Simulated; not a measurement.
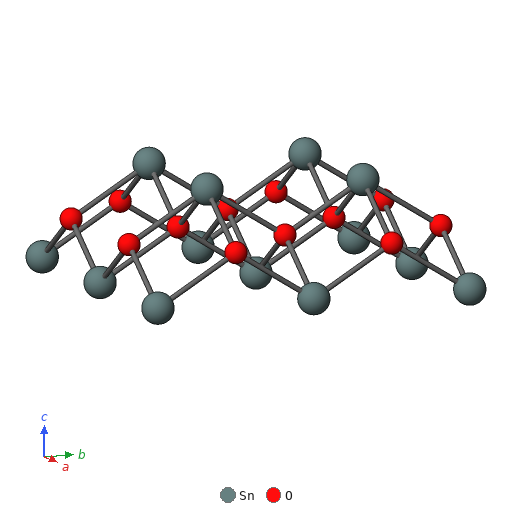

System: SnO (a slab or sheet, periodic in two directions). The picture shows the slab (repeated in the plane, vacuum cut away).

Structure:
```yaml
crystal:
  lattice:
    - [3.82070, 0.00000, 0.00000]
    - [0.00000, 3.82070, 0.00000]
    - [0.00000, 0.00000, 30.63440]
  atoms:
    - { symbol: Sn, position: [0.99985, 0.99985, 0.46142] }
    - { symbol: O, position: [0.99985, 0.49985, 0.50000] }
    - { symbol: O, position: [0.49985, 0.99985, 0.50000] }
    - { symbol: Sn, position: [0.49985, 0.49985, 0.53858] }
```

Calculation: a free-standing sheet under strain in its plane, atoms relaxed at each strain, energy counts from the given unstrained cell, the sheet is isolated along c, plane waves with PAW datasets, Γ-centred k mesh. Level: PBE with D3(BJ), no spin polarisation.

wave cutoff 420 eV; k mesh 6×6×1; occupations Gaussian; smearing width 0.02 eV; boundary isolated; strain kind along y.

What does the calculation give for the energy change against strain? The strain takes the values −2, 0, 2, 5 %.

The energy rises on both sides of the starting structure, which is therefore the lowest of these points. The energy change is 6.75 meV/cell at strain −2 % and 38.75 meV/cell at 5 %; the lowest computed point is at strain 0 % (0.00 meV/cell), and no other minimum shows among the points.

```
strain (%)  energy change (meV/cell)
        -2                      6.75
         0                      0.00
         2                      6.59
         5                     38.75
```

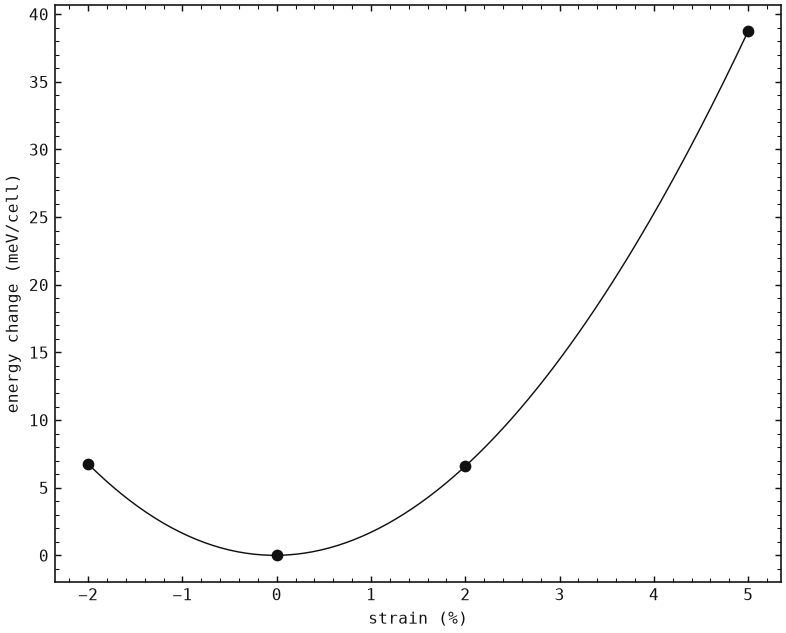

Caveats: structure snapped to symmetry; xc potential rough in thin density.

Wall time of the runs with 4 atoms in the input: PBE+D3(BJ) relaxation (3 runs), 12 to 14 s each on 2 threads of AMD EPYC 9R45 (Zen 5); PBE+D3(BJ) cell relaxation, 35 s on 2 threads of Intel Xeon 6975P-C (Granite Rapids). Launch command: `dft run input.yaml --threads 2 --pin off --max-ram 5120MiB --backend cpu --events-out ev --progress --plain --runs-dir out`. Each time covers all that its run computed. The hosts were shared with other jobs. The program was a development build.
